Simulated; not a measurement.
CaS, space group Fm-3m (No. 225), a = 5.686 Å, b = 5.686 Å, c = 5.686 Å, α = 90.00°, β = 90.00°, γ = 90.00°

```tsv
site	Wyckoff	x	y	z
Ca	4a	0.0000	0.0000	0.0000
S	4b	0.5000	0.0000	0.0000
```

Origin: a calculation's input that goes back to an entry of the Crystallography Open Database (an earlier step may have relaxed or displaced it).

**Describe the coordination of Ca.**

CaS6: an essentially ideal octahedron (coordination number 6, S = 0.00; next best trigonal prism, S = 16.7). Bonds: 6 × Ca–S 2.84 Å. The next neighbour, not counted, lies at 4.02 Å.

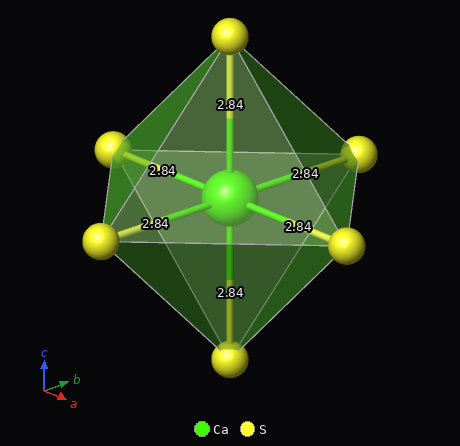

The polyhedron about Ca. Continuous shape measures are computed against ideal polyhedra (0 is ideal; above about 3 the distortion is strong).

Time and hardware: the LDA single point behind this (2 atoms in its input) took 1.2 s of wall time on one thread (processor not recorded). The program was a development build.
